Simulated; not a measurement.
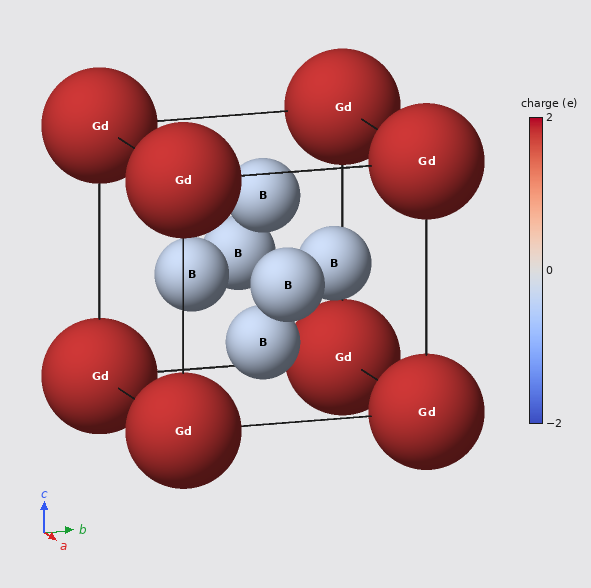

Shown here is a spheres-only view of the crystal, taken slightly off an axis. The edges of the simulation cell are marked. The atoms of this GdB6 cell are coloured by their Bader charge.

Method: DFT, PAW plane waves, PBE+U; wavefunction cutoff 420 eV, k-grid 6×6×6, Fermi-Dirac smearing of 0.1 eV, U_eff = 6.91 eV on Gd f, collinear spins. The state is ferromagnetic.

Q: Give the charges by element.

A: Most positive: Gd; most negative: B. Charges: about Gd +1.8 e; B -0.3 e.

The picture shows a structure as deposited in the Crystallography Open Database, scaled to 102.6 % of the listed volume; the geometry isn't optimised. It was the input of a calculation with the program.

At this level of theory the cell isn't at rest (force components up to 2.0 eV/Å), so its distances can differ from those at equilibrium, the more so the softer the solid, and its magnetic state may change on relaxation.

The run behind this (7 atoms in its input) needed 34 s of wall time on one thread (processor not recorded). The program was a development build.
